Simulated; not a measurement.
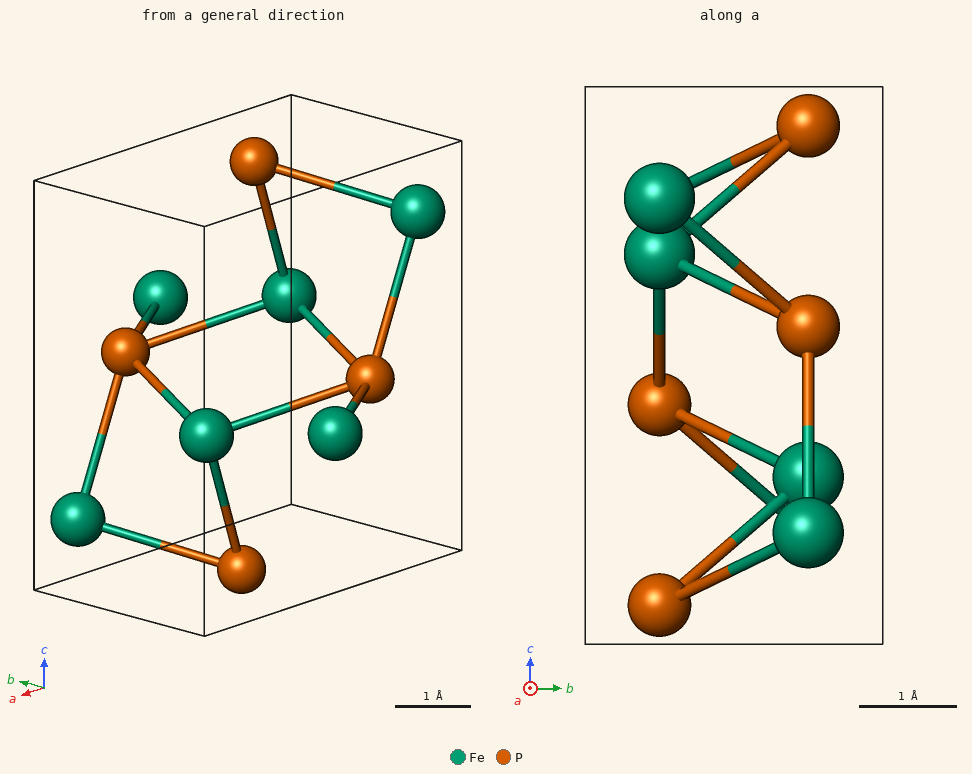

The figure gives a ball-and-stick picture of the atoms, viewed from a general direction and along the a axis. The wireframe shows the conventional unit cell.

> Which compound is drawn?

FeP. The cell holds 4 Fe, 4 P, counting shared atoms by their share.

> Which Bravais lattice does it have?

Primitive orthorhombic.

> Space group?

Pnma (No. 62), with Fe on 4c and P on 4c.

The cell started as a structure as deposited in the Crystallography Open Database. It was the input of a calculation with the program.

At this level of theory the cell isn't at rest (stretched, at -9 GPa), so its distances can differ from those at equilibrium, the more so the softer the solid.

Time and hardware: the run behind this (8 atoms in its input) took 67 s on 2 threads (processor not recorded). The program was a development build.
